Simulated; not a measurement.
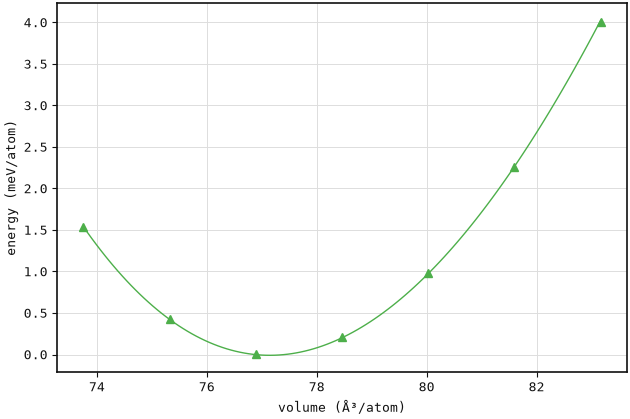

The plot gives the computed energy against volume for K, space group I4_1/amd (No. 141).

Cell as given: a = 8.631 Å, b = 8.631 Å, c = 8.631 Å, α = 150.35°, β = 150.35°, γ = 42.42°; 2 atoms.

Method: plane-wave DFT, no spin polarisation; energies at scaled volumes of the given cell, shape and fractions fixed, counted from the fit's minimum, third-order Birch-Murnaghan fit. Level: PBE.

```json
{"setting": "k mesh", "value": "9×9×9"}
{"setting": "occupations", "value": "Fermi–Dirac"}
{"setting": "smearing width", "value": "0.05 eV"}
{"setting": "potentials", "value": "built-in PAW"}
{"setting": "wave cutoff", "value": "420 eV"}
{"setting": "density cutoff", "value": "1680 eV"}
```

Give the values behind the plot as a table.

```csv
volume (Å³/atom),energy (meV/atom)
73.75,1.54
75.32,0.43
76.89,0.01
78.46,0.21
80.03,0.98
81.60,2.26
83.17,4.00
```

Limits of the calculation: shape and atomic fractions are frozen while scaling, which makes layered, chain and framework solids too stiff.

Run time: the PBE equation of state behind this (2 atoms in its input) needed 38 s on 2 threads of Intel Xeon at 2.7 GHz. The host was shared, so the time is rough. The program was a development build.
